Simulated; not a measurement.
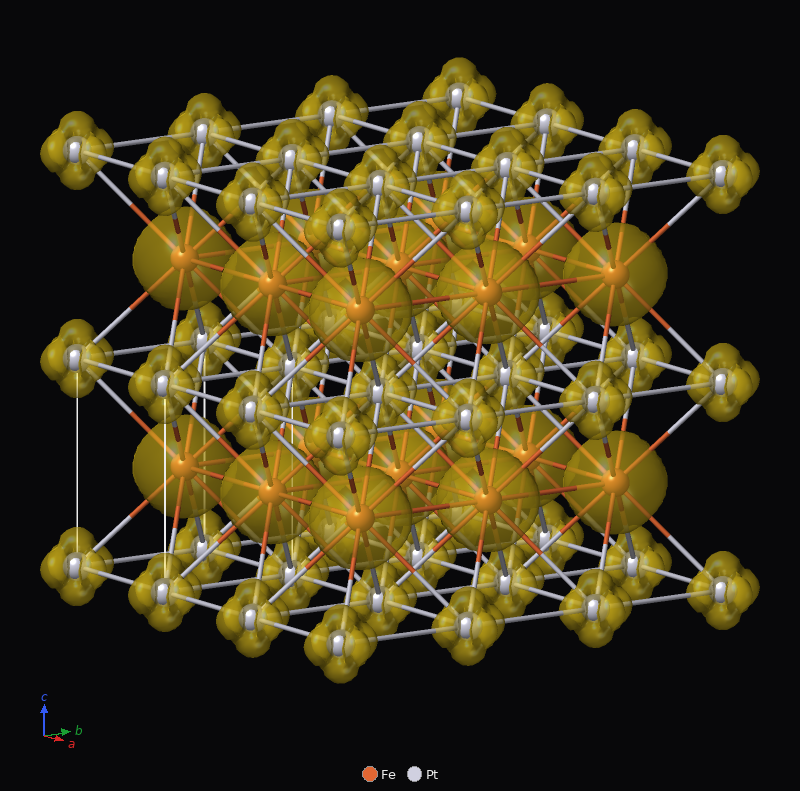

FePt. Isosurfaces of the spin density at +0.15 (yellow) and −0.15 e/Å³ (cyan), seen at an oblique angle. Sticks mark near contacts.

Space group P4/mmm; started from the FePt prototype; spin-polarised.

Theory: DFT PBE, scalar-relativistic, plane waves, PAW.

In a PAW calculation such maps are meaningful between the atoms, not at the nuclei.

Q: Where is the spin, and how is it ordered?

A: The largest spin moments sit on Fe: +3.0 μB in one cell of 2 atoms, with smaller moments on other sites: Pt (up to +0.39 μB): parallel moments (a ferromagnetic arrangement) in this solution. The cell of the calculation (2 atoms) carries 3.3 μB of net spin moment. Only one sign reaches the isovalue.

Timing: the run behind this (2 atoms in its input, 2 SCF iterations) took 16 s (wall time) on 4 threads of Arm Neoverse V1, with a peak memory of 0.65 GiB. The host was shared with other jobs. The program was a development build.
